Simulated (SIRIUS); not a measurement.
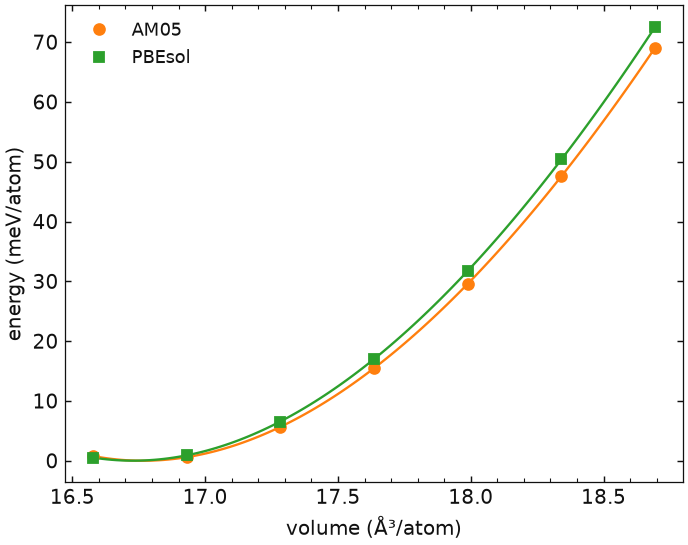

The figure shows the energy against volume, with one curve for each functional, for Ti (space group P6_3/mmc).

How it was computed, with SIRIUS 7.12.0: all-electron LAPW DFT, no spin polarisation; energies at scaled volumes of the given cell, shape and fractions fixed, counted from the fit's minimum, third-order Birch-Murnaghan fit. All runs: no spin polarisation.

```
       setting                 value
        k mesh               10×10×6
   occupations           Fermi–Dirac
smearing width               0.05 eV
    potentials  all electron FP LAPW
```

Q: Order the curves by fitted equilibrium volume, smallest first.

A: PBEsol 16.729, AM05 16.765 Å³/atom.

Limits of the calculation: the atomic fractions, and in a volume scan the shape, are frozen while scaling, which makes layered, chain and framework solids too stiff.

Wall-clock times with 2 atoms in the input: AM05 equation of state, 4.2 min on one thread of Arm Neoverse V2; PBEsol equation of state, 5 min on one thread of Arm Neoverse V1. The times give a sense of scale, and aren't a controlled comparison. The hosts were shared, so the times are rough.
